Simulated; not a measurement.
# KCu4Se3: a trial structure relaxed

Where does KCu4Se3 go from the start given, structure reported for this formula (P4/mmm, No. 123)?

Computed with an electronic-structure code (DFT PBE, scalar-relativistic, plane waves, PAW, unless a step's input says otherwise).

### Step 1. The structure to begin with

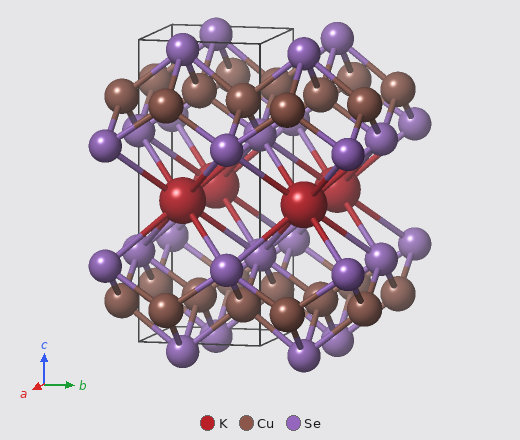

Start, viewed slightly off an axis; potassium red, copper brown, selenium purple. 2×2×1 cells are drawn. Atoms on the faces are drawn again on the opposite ones.

Structure file:

```
CELL_PARAMETERS angstrom
4.01880 0.00000 0.00000
0.00000 4.01880 0.00000
0.00000 0.00000 9.72000
ATOMIC_POSITIONS crystal
K 0.50000 0.50000 0.50000
Cu 0.00000 0.50000 0.16146
Cu 0.50000 0.00000 0.16146
Cu 0.00000 0.50000 0.83854
Cu 0.50000 0.00000 0.83854
Se 0.50000 0.50000 0.00000
Se 0.00000 0.00000 0.30109
Se 0.00000 0.00000 0.69891
```

### Step 2. Probe: one point at the start

input.yaml

```yaml
crystal:
  lattice:
    - [4.0188, 0.0, 0.0]
    - [0.0, 4.0188, 0.0]
    - [0.0, 0.0, 9.72]
  atoms:
    - { symbol: K, position: [0.5, 0.5, 0.5] }
    - { symbol: Cu, position: [0.0, 0.5, 0.16146], spin: 1.0 }
    - { symbol: Cu, position: [0.5, 0.0, 0.16146], spin: 1.0 }
    - { symbol: Cu, position: [0.0, 0.5, 0.83854], spin: 1.0 }
    - { symbol: Cu, position: [0.5, 0.0, 0.83854], spin: 1.0 }
    - { symbol: Se, position: [0.5, 0.5, 0.0] }
    - { symbol: Se, position: [0.0, 0.0, 0.30109] }
    - { symbol: Se, position: [0.0, 0.0, 0.69891] }
basis:
  ecutwfc: 420
kpoints:
  mp_grid: { grid: [4, 4, 2] }
hamiltonian:
  xc: pbe
scf:
  occupations: { method: gaussian, width: 0.1 }
  lower_state_search: "off"
output:
  forces: true
  stress: true
  eigenvalues: true
  populations: true
magnetization:
  spin_polarized: true
```

Run with:

```console
$ dft run input.yaml --threads 1 --pin off --max-ram 2560MiB --backend cpu --events-out ev --progress --plain --runs-dir out
```

The program printed, cut to the lines that bear on the results:

```text
[...]
SCF converged after 20 iterations
Magnetization: 0.0000 μB (66.5000 up, 66.5000 down)
Absolute magnetization: 0.0000 μB (∫|ρ↑−ρ↓|, with the PAW one-centre terms)
Spin contamination: 0.0000 ħ² per cell (⟨S²⟩ above its minimum at these occupations)
[...]
Free energy (F): -44448.571618 eV
[...]
E sigma→0 (E₀):  -44448.564196 eV
Entropy (-TS):   -0.014845 eV (-1.856 meV/atom)
Fermi energy:    10.030262 eV
[...]
--- Forces (eV/Å), atoms counted from 1 ---
  atom   1  K      0.00000000    -0.00000000    -0.00000000
  atom   2  Cu     0.00000000     0.00000000    -0.00133200
  atom   3  Cu    -0.00000000     0.00000000    -0.00133200
[...]
  atom   7  Se     0.00000000     0.00000000     0.06511905
  atom   8  Se    -0.00000000     0.00000000    -0.06511905
[...]
--- Stress (GPa, compression-positive) ---
        0.960597       0.000000      -0.000000
        0.000000       0.960597       0.000000
       -0.000000       0.000000       1.507546
  P = ⅓ Tr σ = 1.1429 GPa (11.429 kbar)
--- Band table (eV; the first three rows and the last of 24) ---
[...]
--- Löwdin populations: 8 sites ---
  site symbol       q [e]    m [muB]
     0      K      8.2748    -0.0000
     1     Cu     18.4378     0.0000
     2     Cu     18.4378     0.0000
     3     Cu     18.4378     0.0000
     4     Cu     18.4378     0.0000
     5     Se     16.6873     0.0000
     6     Se     16.7887     0.0000
     7     Se     16.7887     0.0000
  spilling = 0.005334 (of n_electrons = 133.000000)
```

Wall time 53 s (1 thread of Arm Neoverse V1, shared host); peak memory 0.58 GiB.

Site by site:

| atom | Löwdin electrons |
| --- | --- |
| K1 | 8.27 |
| Cu2 | 18.44 |
| Cu3 | 18.44 |
| Cu4 | 18.44 |
| Cu5 | 18.44 |
| Se6 | 16.69 |
| Se7 | 16.79 |
| Se8 | 16.79 |

The Löwdin counts miss 0.71 of the 133 electrons, which the atomic orbitals do not span, so they are no charges.

Read-out: pressure 1.1 GPa, largest force 0.07 eV/Å, gap on this mesh none (metal). The gap decides the next run's mesh: 10×10×4 points.

(Continued in part 2 of 3.)
